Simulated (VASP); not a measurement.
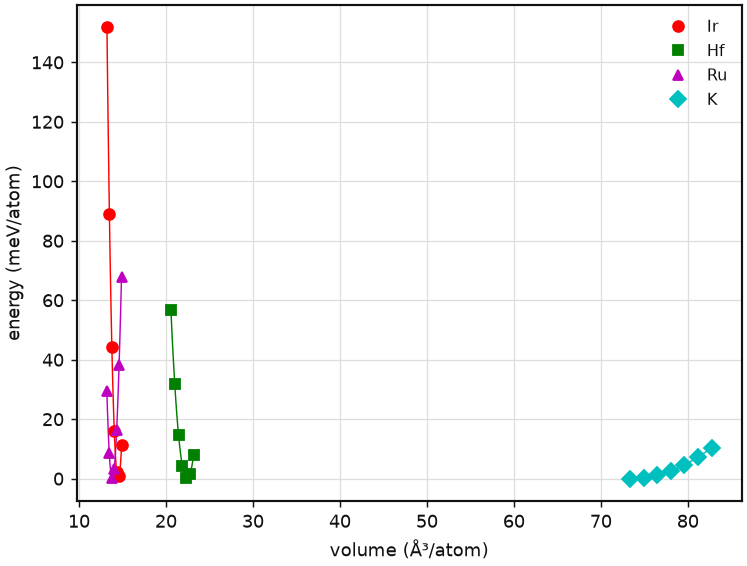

The picture above shows the energy against volume, with one curve for each element, for Hf, Ir, K and Ru (all in space group Fm-3m (No. 225)).

Method: plane-wave DFT, no spin polarisation; energies at scaled volumes of the given cell, shape and fractions fixed, counted from the fit's minimum, third-order Birch-Murnaghan fit (VASP 6.6.1). Level: PBE.

occupations Fermi–Dirac; smearing width 0.05 eV; potentials VASP PAW PBE potentials, recommended; wave cutoff 520 eV.

Settings that differ: Ir: k mesh 12×12×12; Hf: k mesh 10×10×10; Ru: k mesh 12×12×12; K: k mesh 7×7×7.

**Order the curves by fitted equilibrium volume, smallest first.**

Ru 13.825, Ir 14.506, Hf 22.422, K 73.689 Å³/atom.

**Order the curves by fitted bulk modulus, smallest first.**

K 3.6, Hf 103.0, Ru 307.7, Ir 350.5 GPa.

The computed values:

Ir:
| volume (Å³/atom) | energy (meV/atom) |
| --- | --- |
| 13.22 | 152 |
| 13.50 | 89 |
| 13.78 | 44 |
| 14.06 | 16 |
| 14.34 | 2 |
| 14.62 | 1 |
| 14.90 | 11 |

Hf:
| volume (Å³/atom) | energy (meV/atom) |
| --- | --- |
| 20.57 | 56.77 |
| 21.01 | 31.99 |
| 21.44 | 14.74 |
| 21.88 | 4.35 |
| 22.32 | 0.15 |
| 22.76 | 1.58 |
| 23.20 | 8.10 |

Ru:
| volume (Å³/atom) | energy (meV/atom) |
| --- | --- |
| 13.20 | 29.41 |
| 13.48 | 8.49 |
| 13.76 | 0.25 |
| 14.05 | 3.28 |
| 14.33 | 16.31 |
| 14.61 | 38.17 |
| 14.89 | 67.88 |

K:
| volume (Å³/atom) | energy (meV/atom) |
| --- | --- |
| 73.36 | 0.01 |
| 74.92 | 0.23 |
| 76.48 | 1.11 |
| 78.05 | 2.62 |
| 79.61 | 4.69 |
| 81.17 | 7.27 |
| 82.73 | 10.30 |

Wall time of the runs: PBE single point (4 runs), 6.1 to 9.6 s each; PBE equation of state (28 runs), 7.7 to 80 s each. They ran on one MPI rank of various AMD EPYC and Intel Xeon processors. Launch command: `mpirun -np 1 vasp_std > vasp.out`. Each time covers all that its run computed. The hosts were shared, so the times are rough.
